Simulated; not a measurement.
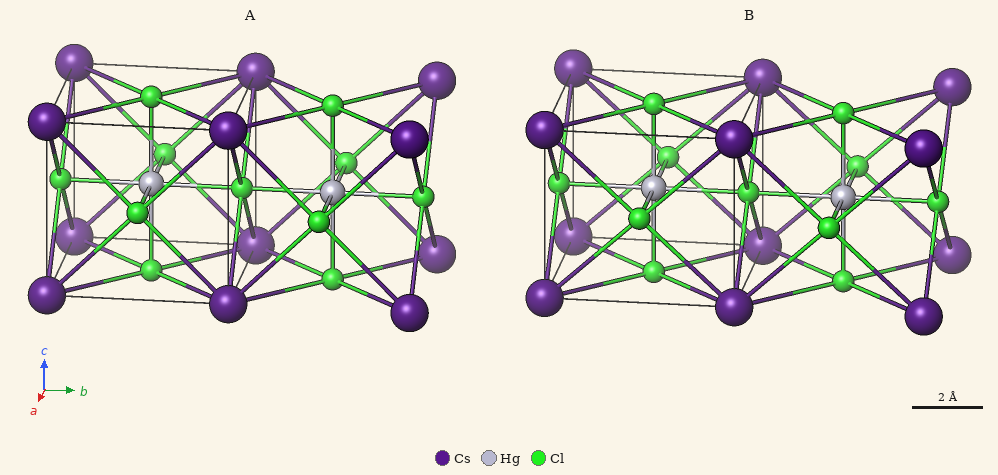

Two geometries of a crystal of CsHgCl3 (set up in Pm-3m): one is the relaxed structure, the other was perturbed away from it. The picture is a ball-and-stick view of the cell of the calculation, repeated 1 × 2 × 1 with one cell outlined, seen from a free direction.

These are results of DFT PBEsol, scalar-relativistic, plane waves, PAW, not measurements. Set-up: plane-wave cutoff 420 eV; k-point mesh 8 × 8 × 8; occupations gaussian; smearing width 0.1 eV; no spin polarisation.

### Which is the distorted one, and what does the distortion cost?

Structure B is the perturbed one. Biaxial strain in the a–b plane, +4.5 %, is applied. The c axis and the atoms are relaxed. Energy change: +18.8 meV per atom. The pressure goes from 0.0 to −1.4 GPa. The principal stresses (compression positive) are 0.0 GPa along c and −2.1 GPa across it. The volume changes by +5.7 %, with a = b 5.269 → 5.507 Å (+4.5 %), c 5.269 → 5.100 Å (−3.2 %). No atom moves by more than 0.005 Å relative to the cell. Among the bonded contacts that change: Cl–Cs 3.726 → 3.753 to 3.894 Å, Cl–Hg 2.635 → 2.550 to 2.753 Å. The space group (tolerance 0.01 Å) goes from Pm-3m (No. 221) to P4/mmm (No. 123).

Wall-clock times with 5 atoms in the input, where recorded: PBEsol single point, 11 s; PBEsol cell relaxation, 84 s. They ran on one thread of Arm Neoverse V1. Launch command: `dft run input.yaml --threads 1 --pin off --max-ram 2560MiB --backend cpu --events-out ev --progress --plain --runs-dir out`. Each time covers all that its run computed. The hosts were shared with other jobs. The program was a development build.
